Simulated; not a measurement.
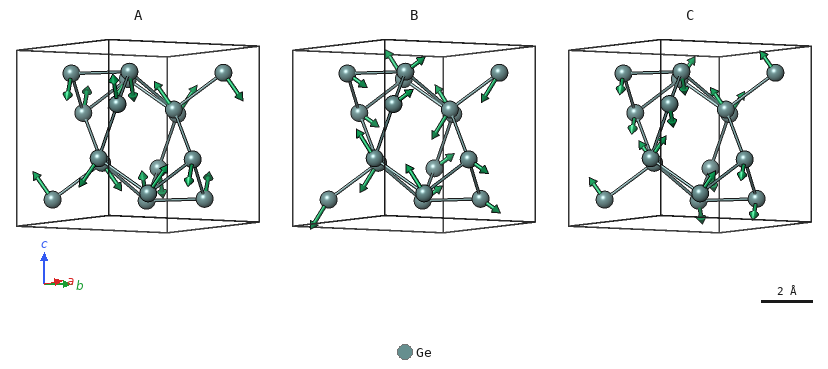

Modes of solid Ge, space group Ia-3 (No. 206), at the zone centre (one member of each degenerate set). The green arrows give the relative displacements of the atoms. A ball-and-stick model of the conventional cell (2 times the calculation's cell), seen from a free direction. Lengths and directions refer to the drawn axes.

Theory: DFT PBEsol, scalar-relativistic, plane waves, PAW.

Give the symmetry species and the selection rules of each.

A is E_g, Raman-active by symmetry (247 cm⁻¹). B is T_u, infrared-active by symmetry (73 cm⁻¹). C is E_u, silent by symmetry (neither infrared- nor Raman-active) (251 cm⁻¹). The crystal has a centre of inversion, so no mode is both. In a metal the free carriers screen the infrared response.

The PBEsol phonon run behind this needed 69 s of wall time on 2 threads of AMD EPYC 9R45 (Zen 5), with a peak memory of 2.1 GiB. The host was shared, and the program was a development build.
